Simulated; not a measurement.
## Electronic structure of W$_{17}$S$_{31}$ (cell charge −1, with a compensating background) (cell with a defect) in real space

Input

```
crystal:
  lattice:
    - [0.0, 7.3617871071, -7.4744493696]
    - [6.375494652, -3.6808935536, -7.4744493696]
    - [-6.375494652, -3.6808935536, -7.4744493696]
  atoms:
    - { symbol: W, position: [0.9976591298, 0.2476591298, 0.7476591298] }
    - { symbol: W, position: [0.2494754554, 0.9980264893, 0.7479586046] }
    - { symbol: W, position: [0.4992050245, 0.7492050245, 0.7526251557] }
    - { symbol: W, position: [0.9979586046, 0.4994754554, 0.4980264893] }
    - { symbol: W, position: [0.7480264893, 0.4994754554, 0.7479586046] }
    - { symbol: W, position: [0.2494754554, 0.2479586046, 0.4980264893] }
    - { symbol: W, position: [0.5063235474, 1.0002532438, 0.5002532438], spin: 0.25 }
    - { symbol: W, position: [1.0026251557, 0.7492050245, 0.2492050245] }
    - { symbol: W, position: [0.7502532438, 0.7563235474, 0.5002532438], spin: 0.25 }
    - { symbol: W, position: [0.2492859984, 0.4992859984, 0.2491303951] }
    - { symbol: W, position: [0.4992050245, 0.2526251557, 0.2492050245] }
    - { symbol: W, position: [0.9979586046, 0.9980264893, 0.9994754554] }
    - { symbol: W, position: [0.7502532438, 1.0002532438, 0.2563235474], spin: 0.25 }
    - { symbol: W, position: [0.2492859984, 0.7491303951, 0.9992859984] }
    - { symbol: W, position: [0.4991303951, 0.4992859984, 0.9992859984] }
    - { symbol: W, position: [0.7480264893, 0.2479586046, 0.9994754554] }
    - { symbol: W, position: [0.5861399041, 0.8361399041, 0.3361399041], spin: 0.25 }
    - { symbol: S, position: [0.8419620794, 0.603956214, 0.3438799486] }
    - { symbol: S, position: [0.0955393153, 0.3455393153, 0.3445604861] }
    - { symbol: S, position: [0.5938799486, 0.0919620794, 0.103956214] }
    - { symbol: S, position: [0.353956214, 0.0919620794, 0.3438799486] }
    - { symbol: S, position: [0.8419620794, 0.8438799486, 0.103956214] }
    - { symbol: S, position: [0.096315224, 0.595849636, 0.095849636] }
    - { symbol: S, position: [0.5945604861, 0.3455393153, 0.8455393153] }
    - { symbol: S, position: [0.345849636, 0.346315224, 0.095849636] }
    - { symbol: S, position: [0.8439465217, 0.0939465217, 0.8461769585] }
    - { symbol: S, position: [0.0955393153, 0.8445604861, 0.8455393153] }
    - { symbol: S, position: [0.5938799486, 0.603956214, 0.5919620794] }
    - { symbol: S, position: [0.345849636, 0.595849636, 0.846315224] }
    - { symbol: S, position: [0.8439465217, 0.3461769585, 0.5939465217] }
    - { symbol: S, position: [0.0961769585, 0.0939465217, 0.5939465217] }
    - { symbol: S, position: [0.353956214, 0.8438799486, 0.5919620794] }
    - { symbol: S, position: [0.7413682849, 0.9913682849, 0.4913682849] }
    - { symbol: S, position: [0.990301162, 0.7350137018, 0.4859537] }
    - { symbol: S, position: [0.2342659421, 0.4842659421, 0.4866441968] }
    - { symbol: S, position: [0.7359537, 0.240301162, 0.2350137018] }
    - { symbol: S, position: [0.4850137018, 0.240301162, 0.4859537] }
    - { symbol: S, position: [0.990301162, 0.9859537, 0.2350137018] }
    - { symbol: S, position: [0.2394015085, 0.7354948419, 0.2354948419] }
    - { symbol: S, position: [0.7366441968, 0.4842659421, 0.9842659421] }
    - { symbol: S, position: [0.4854948419, 0.4894015085, 0.2354948419] }
    - { symbol: S, position: [0.984729928, 0.234729928, 0.9842595952] }
    - { symbol: S, position: [0.2342659421, 0.9866441968, 0.9842659421] }
    - { symbol: S, position: [0.7359537, 0.7350137018, 0.740301162] }
    - { symbol: S, position: [0.4854948419, 0.7354948419, 0.9894015085] }
    - { symbol: S, position: [0.984729928, 0.4842595952, 0.734729928] }
    - { symbol: S, position: [0.2342595952, 0.234729928, 0.734729928] }
    - { symbol: S, position: [0.4850137018, 0.9859537, 0.740301162] }
  host:
    lattice:
      - [1.593873663, 0.9202233884, 7.4744493696]
      - [-1.593873663, 0.9202233884, 7.4744493696]
      - [0.0, -1.8404467768, 7.4744493696]
    atoms:
      - { symbol: W, position: [0.0006774491, 0.0006774491, 0.0006774491] }
      - { symbol: S, position: [0.4040742703, 0.4040742703, 0.4040742703] }
      - { symbol: S, position: [0.2639482806, 0.2639482806, 0.2639482806] }
total_charge: -1
basis:
  ecutwfc: 420
  xc_grid: 2
kpoints:
  mp_grid: { grid: [2, 2, 2], shift: [0.5, 0.5, 0.5] }
hamiltonian:
  xc: pbe
scf:
  occupations: { method: gaussian, width: 0.01 }
output:
  forces: true
  stress: false
  eigenvalues: true
  populations: true
  charged_corrections:
    defect_position: [0.59592573, 0.84592573, 0.34592573]
    epsilon: [[11.5894, 0.0, 0.0], [0.0, 11.5894, 0.0], [0.0, 0.0, 3.2073]]
  write_density: true
  write_potential: true
  elf: true
  volumetric_format: npy
magnetization:
  spin_polarized: true
relax:
  adjacent_minimum: "off"
  f_tol: 0.025
  max_steps: 45
```

Command:

```sh
dft run input.yaml --threads 4 --pin off --max-ram 6144MiB --backend cpu --events-out ev --progress --plain --runs-dir out
```

The fields are those of the relaxed geometry.

Spin-polarised.

Computed with an electronic-structure code, DFT PBE, scalar-relativistic, plane waves, PAW.

Core electrons are frozen (PAW), and the valence fields are smoothed inside the atomic spheres.

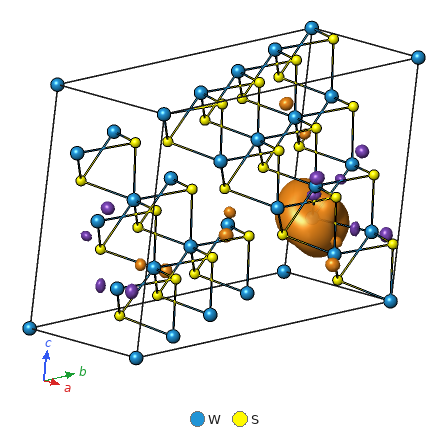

Figure 1. Isosurfaces of the magnetisation density (up minus down) at +0.04 (orange) and −0.04 e/Å³ (purple), seen slightly off an axis. Sticks mark near contacts.

Describe the spin distribution.

The largest spin moments sit on W: +1.7 μB in one cell of 48 atoms: with much of the spin spread outside that site. The cell of the calculation (48 atoms) carries 3.0 μB of net spin moment.

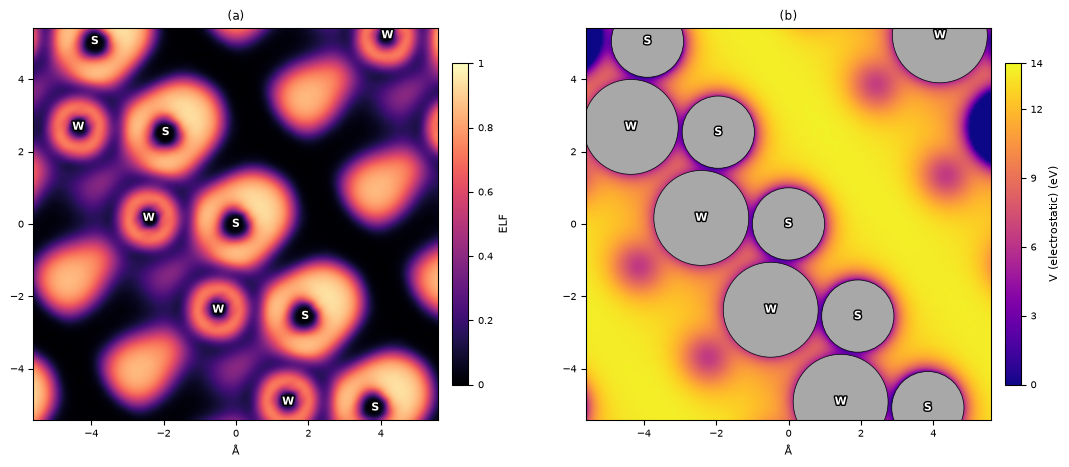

Figure 2. (a) ELF; (b) electrostatic potential (local pseudopotential plus Hartree) felt by an electron on the (010) plane of the calculation cell. Grey discs cover the atomic cores in the potential map.

Read the bonding off the picture.

The section cuts through W and S sites.


The features right at W lie inside the PAW spheres, where the map follows smoothed inner orbitals and isn't to be read closely.
Outside the cores the potential energy rises away from the atoms and is highest about 2.3 Å from the nearest atoms; its zero is arbitrary.

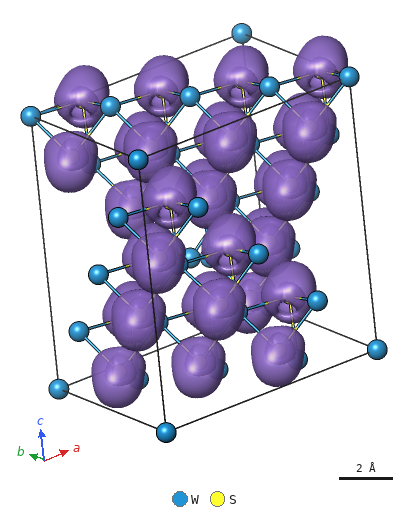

Figure 3. Isosurface of the ELF at 0.75 (purple), seen slightly off an axis. Core shells and regions of very low density are left out. Sticks mark near contacts.

Where are the electrons localised?

At this value the surface marks out 31 regions wrapped around S (the valence shell of each), counted in one cell of 48 atoms. Regions shared between cells count once.


W–S (2.41 Å): the ELF peaks at about 0.85 in the valence shell of S, 0.8 Å from its nucleus, and is about 0.45 at the midpoint. W–W (2.68 Å): the ELF reaches about 0.55 near the midpoint.

Does the calculation make it a metal, or give it a gap?

It is gapped, with a Kohn–Sham gap of 0.64 eV on the k-point mesh (the band edges may lie off the mesh, which would make the gap smaller).

Cost: a run of the PBE relaxation behind this (48 atoms in its input) took 3.3 min of wall time on 4 threads of Intel Xeon Platinum 8559C (Emerald Rapids), with a peak memory of 4.7 GiB. The machine was shared, and the program was a development build.
